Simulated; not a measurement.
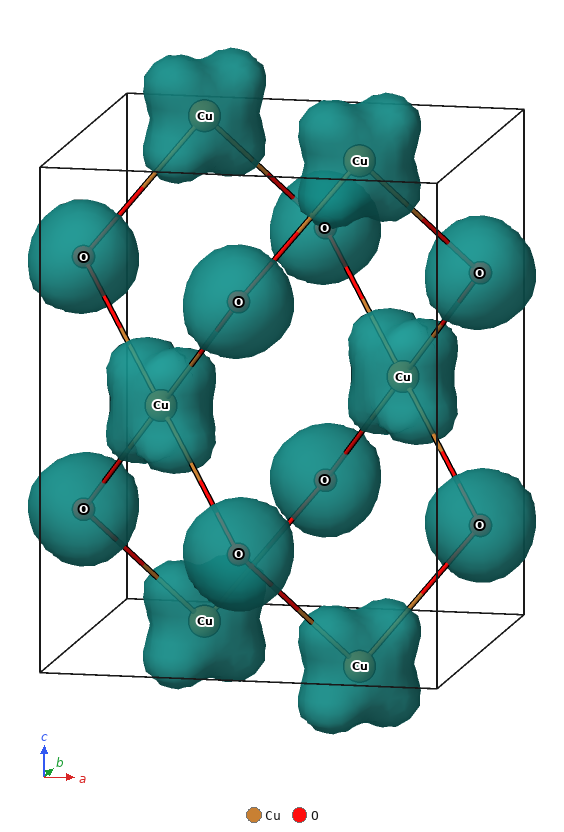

The picture shows: CuO. Isosurface of the spin density at +0.15 e/Å³ (teal), seen slightly off an axis. Sticks mark near contacts.

Space group Cccm; a cell that goes back to a database of computed crystals (as listed there, or changed since), not necessarily the ambient phase; spin-polarised.

Computed with DFT r2SCAN, scalar-relativistic, plane waves, PAW.

Q: Which atoms carry the moments, and with what signs?

A: The largest spin moments sit on Cu: +0.6 μB (×4); O: +0.3 μB (×4) in one cell of 8 atoms: parallel main moments (a ferromagnetic arrangement) in this solution. The cell of the calculation (8 atoms) carries 3.8 μB of net spin moment.
